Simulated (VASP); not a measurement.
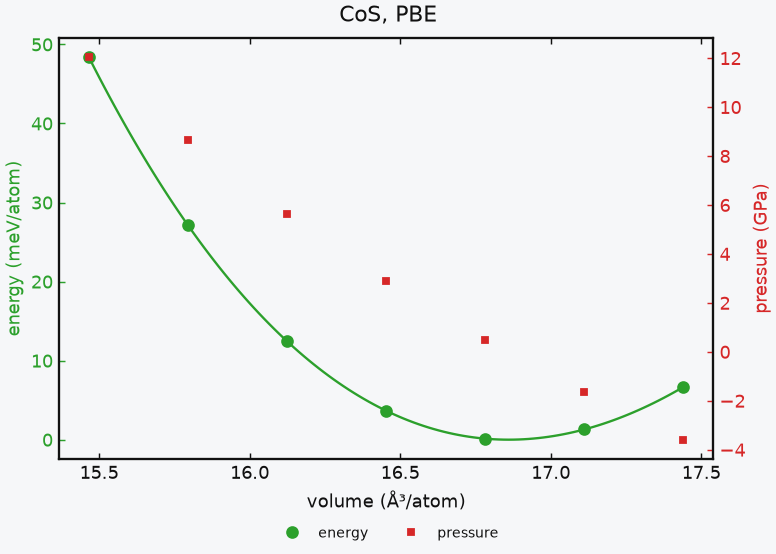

The picture above shows the energy and pressure against volume for CoS, space group P4/nmm (No. 129).

Cell as given: a = 3.623 Å, b = 3.623 Å, c = 5.013 Å, α = 90.00°, β = 90.00°, γ = 90.00°; 4 atoms.

How it was computed, with VASP 6.6.1: plane-wave DFT, collinear spins; energies at scaled volumes of the given cell, shape and fractions fixed, counted from the fit's minimum, third-order Birch-Murnaghan fit. Level: PBE, collinear spin.

| setting | value |
| --- | --- |
| k mesh | 7×7×6 |
| occupations | Fermi–Dirac |
| smearing width | 0.05 eV |
| potentials | VASP PAW PBE potentials, recommended |
| wave cutoff | 520 eV |

Give the values behind the plot as a table.

```
volume (Å³/atom)  energy (meV/atom)  pressure (GPa)
           15.47              48.36           12.03
           15.80              27.11            8.65
           16.12              12.44            5.62
           16.45               3.66            2.91
           16.78               0.13            0.50
           17.11               1.30           -1.66
           17.44               6.67           -3.59
```

Keep in mind: shape and atomic fractions are frozen while scaling, which makes layered, chain and framework solids too stiff.

Wall time of the runs with 4 atoms in the input: PBE single point, 89 s; PBE equation of state (7 runs), 87 s to 11 min each. They ran on one MPI rank of Intel Xeon Platinum 8559C (Emerald Rapids). Launch command: `mpirun -np 1 vasp_std > vasp.out`. The times give a sense of scale, and aren't a controlled comparison. The hosts were shared, so the times are rough.
